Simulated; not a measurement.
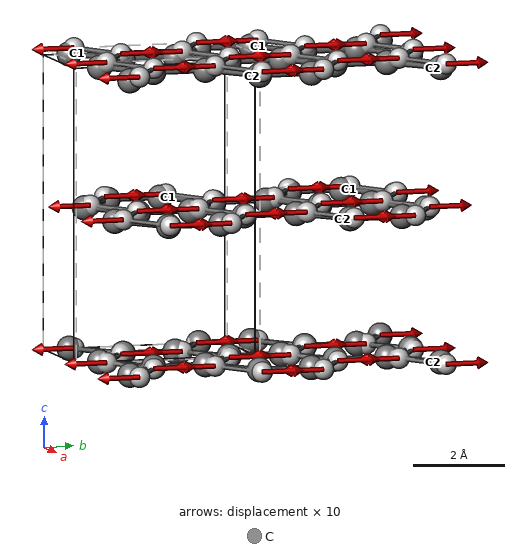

A symmetric starting cell of C, drawn pale, and a changed version of it, drawn solid. The red arrows show how the atoms are displaced (without the part that the change of the cell carries along), magnified 10 times. Besides, the cell is strained by −1.3 % along b, −1.9 % along c, −7.6 % along a (volume −10.6 %). A ball-and-stick model of the conventional cell (4 times the calculation's cell), repeated 2 × 2 × 1 with one cell outlined, seen slightly off an axis. Lengths and directions refer to the drawn axes.

Theory: DFT PBEsol, scalar-relativistic, plane waves, PAW. Settings: plane-wave cutoff 420 eV; k-point mesh 14 × 14 × 14; occupations gaussian; smearing width 0.02 eV; no spin polarisation.

Question: How are the atoms displaced, and what does the calculation give?

Answer: Atoms are displaced by 0.10 Å relative to the cell: C1 0.10 Å along −b. No relaxation follows. The starting cell wasn't computed here and needn't be at equilibrium, so the pressure needn't be due to the change alone. The pressure is 65.4 GPa (not all of it need come from the change, since the unchanged cell can be under pressure at this level too). The principal stresses (compression positive) are 121.2 GPa along b, 73.8 GPa along a, 1.2 GPa along c. The largest forces, 14 eV/Å, act on C1 and C2; on C1 it points along +b. The forces point straight back along the displacements (cosine −1.00). Some distances before and after: C–C 1.418 → 1.202 to 1.446 Å. The space group stays Fmmm (No. 69).

Time and hardware: the PBEsol single point behind this (2 atoms in its input) took 3.5 s on one thread (processor not recorded). The program was a development build.
